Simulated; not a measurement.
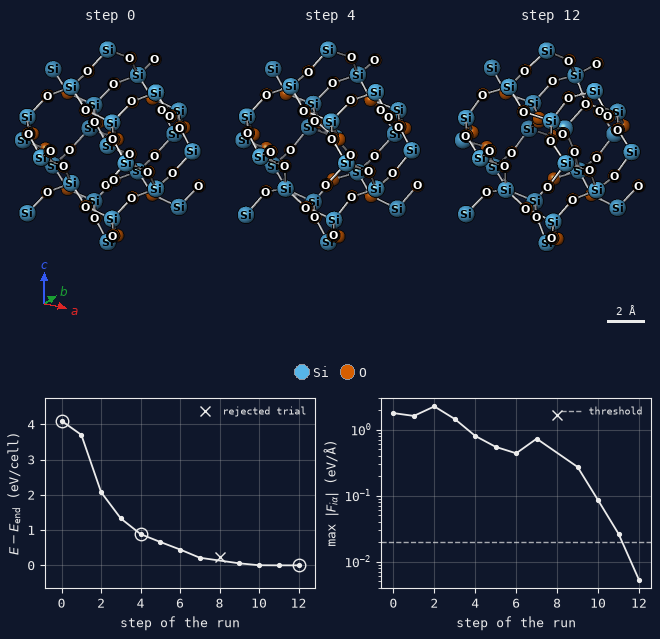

Frames of a relaxation of a defect cell of composition Si₁₈O₃₅ (cell charge +2), marked on the history of the run. The picture is a ball-and-stick view of the atoms within 5.8 Å of the atom that moves most (axes of the cell of the calculation (origin shifted)), seen slightly off an axis.

Level of theory: DFT, PBE, plane-wave PAW, default files, scalar-relativistic, frozen cores. Set-up: plane-wave cutoff 420 eV; k-point mesh 3 × 3 × 2; occupations fermi dirac; smearing width 0.01 eV; no spin polarisation; potentials kind: paw, frozen_core: stored; atoms relaxed in a fixed cell; force threshold 0.02 eV/Å; at most 50 steps.

> What happens along the run?

The atom that moves furthest is a Si atom (1.34 Å roughly along [2 3 2]). By element the largest moves are Si 1.34 Å, O 0.47 Å. The lattice vectors keep their values. Among the contacts that change: Si–Si 3.059 → 4.929 Å, O–Si 3.623 → 1.831 Å, Si–Si 4.387 → 3.077 Å, O–Si 1.613 → 1.794 Å. New near contacts form: O–Si (3.62 → 1.83 Å). Among the angles between lasting bonds that change: Si–O–Si 143.6° → 119.4°, Si–O–Si 143.6° → 122.5°, Si–O–Si 143.6° → 123.2°. After 11 accepted moves (12 points after the start) the energy has fallen by 4.099 eV per cell of the calculation. Largest force component: 1.8 eV/Å at the start, 0.0053 eV/Å at the end. The line search rejected the trial step at point 8 of the run, counted from 0. Cost: 6.5 min on 4 threads of Intel(R) Xeon(R) Platinum 8375C CPU @ 2.90GHz (Ice Lake) (shared host), peak memory 3.4 GiB. From step 0 to 4: a Si atom moves most (0.61 Å), energy −3.213 eV per cell of the calculation. From step 4 to 12: a Si atom moves most (0.74 Å), energy −0.886 eV per cell of the calculation.

Limits of the set-up: the cell is charged, on a uniform background, and energies carry no finite-size correction.
